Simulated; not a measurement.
```
Ba Ru O
1.0
     4.06367    0.00000    0.00000
     0.00000    4.06367    0.00000
     0.00000    0.00000    4.06367
Ba Ru O
1 1 3
Cartesian
  0.0000 0.0000 0.0000
  2.0318 2.0318 2.0318
  2.0318 2.0318 0.0000
  2.0318 0.0000 2.0318
  0.0000 2.0318 2.0318
```

Space group Pm-3m; spin-polarised. It comes out metallic at this level (no Hubbard term), which in such compounds can be an artefact. Net moment 2.5 μB in the 5-atom cell of the calculation; other magnetic orders weren't tried. The cell comes from a database of computed structures, not from a measurement.

All numbers below come from an electronic-structure code, DFT PBE, scalar-relativistic, plane waves, PAW.

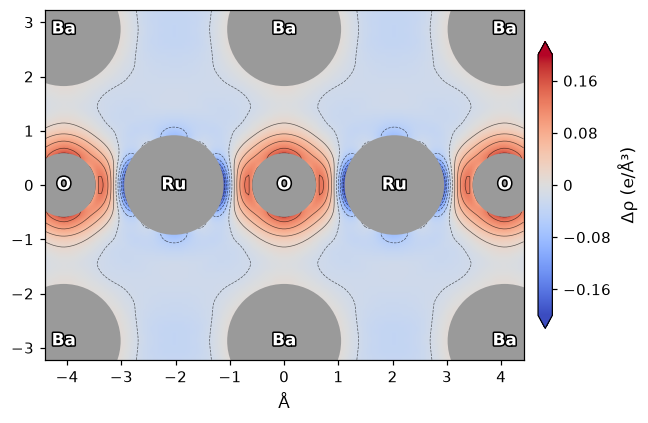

BaRuO₃. Bonding charge density, ρ(crystal) − Σ ρ(neutral atoms): a map on the (101̄) plane of the conventional cell, with grey discs over the atomic cores. Cores are masked to 1.0 Å (Ba), 0.9 Å (Ru) and 0.6 Å (O).

In a PAW calculation such maps are meaningful between the atoms, not at the nuclei.

**Where does charge go when the atoms form this crystal?**

O–Ru (2.03 Å): Δρ is −0.07 e/Å³ at the midpoint (close to a masked core, so read it with care). Ba–O (2.87 Å): Δρ is about zero at the midpoint, so little or no bond charge builds up halfway. Ba–Ru (3.52 Å): Δρ is −0.03 e/Å³ at the midpoint. Over the whole cell, outside the masked cores, the largest gain lies at the edge of the masked core of O, and the largest loss lies at the edge of the masked core of Ru. In all about 0.25 e an atom is rearranged against the free atoms. Bader charges: Ba +1.56, Ru +1.70 and O −1.09 e.

Timing: the run behind this (5 atoms in its input) took 56 s of wall time on 2 threads of Intel Xeon at 2.5 GHz (Skylake/Cascade Lake), with a peak memory of 0.46 GiB. The command was `dft run input.yaml --threads 2 --pin off --max-ram 4096MiB --backend cpu --events-out ev --progress --plain --runs-dir out`. The host was shared, and the program was a development build.
